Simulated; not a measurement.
System: AlP, space group P6_3mc (No. 186).

Structure:
```
CELL_PARAMETERS angstrom
3.86348 0.00000 0.00000
-1.93174 3.34587 0.00000
0.00000 0.00000 6.34144
ATOMIC_POSITIONS crystal
Al 0.33333 0.66667 0.00007
Al 0.66667 0.33333 0.50007
P 0.33333 0.66667 0.37493
P 0.66667 0.33333 0.87493
```

Method: all atoms of one element of a crystal moved along a line, all else fixed, by plane-wave density functional theory with PAW datasets, free energies less that of the undisturbed cell, pressure positive in compression; scalar-relativistic. Level: LDA, no spin polarisation.

- wave cutoff: 420 eV
- k mesh: 9×9×4
- occupations: Gaussian
- smearing width: 0.05 eV
- k shift: (0, 0, 0) (mesh steps)
- start: as given
- moved element: Al
- direction: (0, 0, 1) (Cartesian unit vector)

Predict the energy change, force along the direction (sum over moved atoms), pressure and gap on the k mesh against displacement. The displacement takes the values −0.3000, −0.2250, −0.1500, −0.0750, 0.0000, 0.0750, 0.1500, 0.2250, 0.2625, 0.3000 Å.

The energy rises on both sides of the starting structure, which is therefore the lowest of these points. The energy change is 0.57 eV/cell at displacement −0.3000 Å and 1.20 eV/cell at 0.3000 Å; the lowest computed point is at displacement 0.0000 Å (0.00 eV/cell). The force along the direction (sum over moved atoms) falls from 2.9 eV/Å at displacement −0.3000 Å to −9.3 eV/Å at 0.3000 Å, and changes sign near 0.000 Å. The pressure goes from 0.205 GPa at displacement −0.3000 Å to 2.314 GPa at 0.3000 Å, not monotonically, with a low of −1.866 GPa at 0.0000 Å, and changes sign near −0.279 Å and 0.212 Å.

```tsv
displacement (Å)	energy change (eV/cell)	force along the direction (sum over moved atoms) (eV/Å)	pressure (GPa)	gap on the k mesh (eV)
-0.3000	0.57	2.9	0.205	0.877
-0.2250	0.36	2.7	-0.529	1.101
-0.1500	0.18	2.1	-1.174	1.360
-0.0750	0.05	1.2	-1.651	1.649
0.0000	0.00	0.0	-1.866	1.843
0.0750	0.06	-1.6	-1.712	1.797
0.1500	0.25	-3.7	-1.064	1.501
0.2250	0.62	-6.2	0.224	1.216
0.2625	0.88	-7.7	1.157	1.082
0.3000	1.20	-9.3	2.314	0.956
```

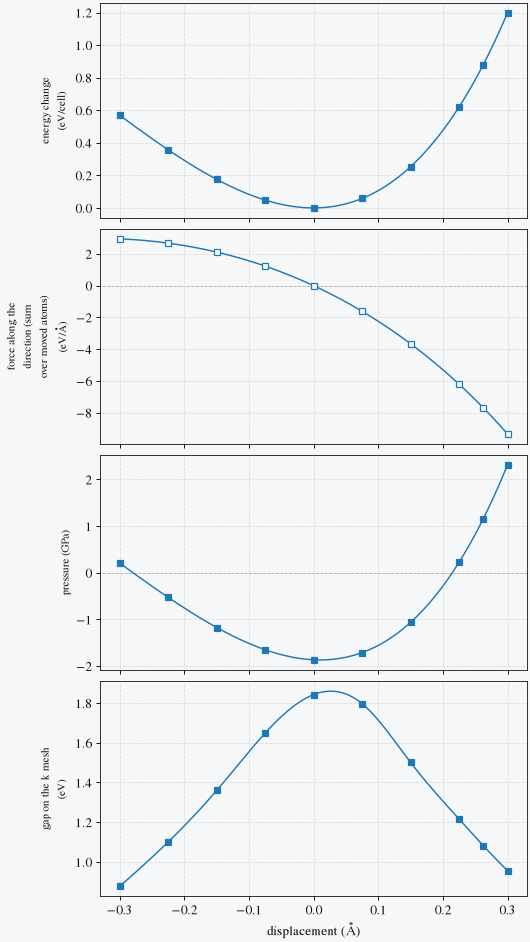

Keep in mind: odd k mesh can miss points on the zone edge; reference crystal is not relaxed.

Cost: 10 of the runs behind this (LDA single point; inputs of 4 atoms) took 3 to 4.6 s of wall time each (median 3.5 s), on one thread (processor not recorded). The program was a development build.
